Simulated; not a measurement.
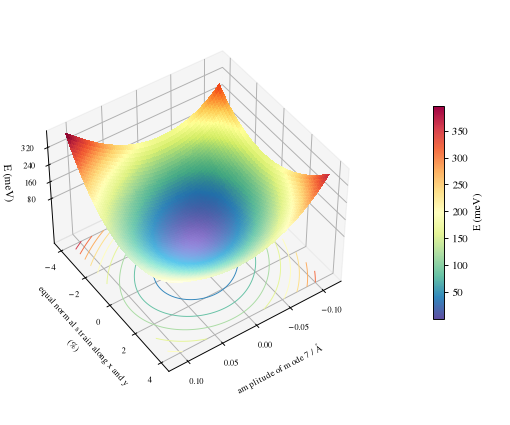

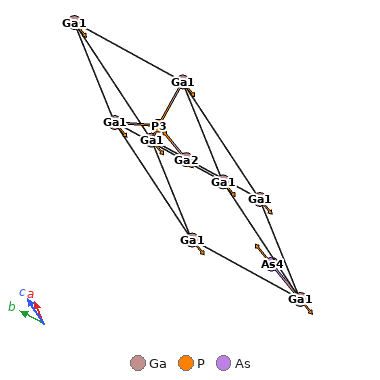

Energy landscape of Ga2AsP (R3m, No. 160; 4 atoms in the cell). The energy is mapped over a normal mode and a strain (zone-centre modes of the 4-atom cell of this scan). First axis: amplitude of mode 7 (240 cm⁻¹), largest displacement in the unstrained cell. Second axis: equal normal strain along x and y. Nothing is relaxed (the pattern is fixed in fractional coordinates). The grid has 5 × 5 points. Points are written as (first, second). Energies are in meV per cell, from the lowest grid point. These are results of an electronic-structure code, DFT PBE, scalar-relativistic, plane waves, PAW, not measurements. Settings: cutoff 420 eV, k-mesh 9×9×9, gaussian smearing 0.05 eV, no spin polarisation.

In the figure: a relief with its contours projected below. Between grid points the surface is interpolated. The second picture is the structure at the lowest point

Summarise what can be read from the map.

The lowest grid point is at (0.000 Å, 0 %). No other kind of well shows on this grid. The highest grid point, (0.111 Å, −4 %), lies 396 meV above the lowest.

Time for the 25 points that were run: 5.3 min on 1 thread of Intel(R) Xeon(R) Platinum 8488C (Sapphire Rapids), with other jobs on the host.

PAW datasets: the set soft_1.
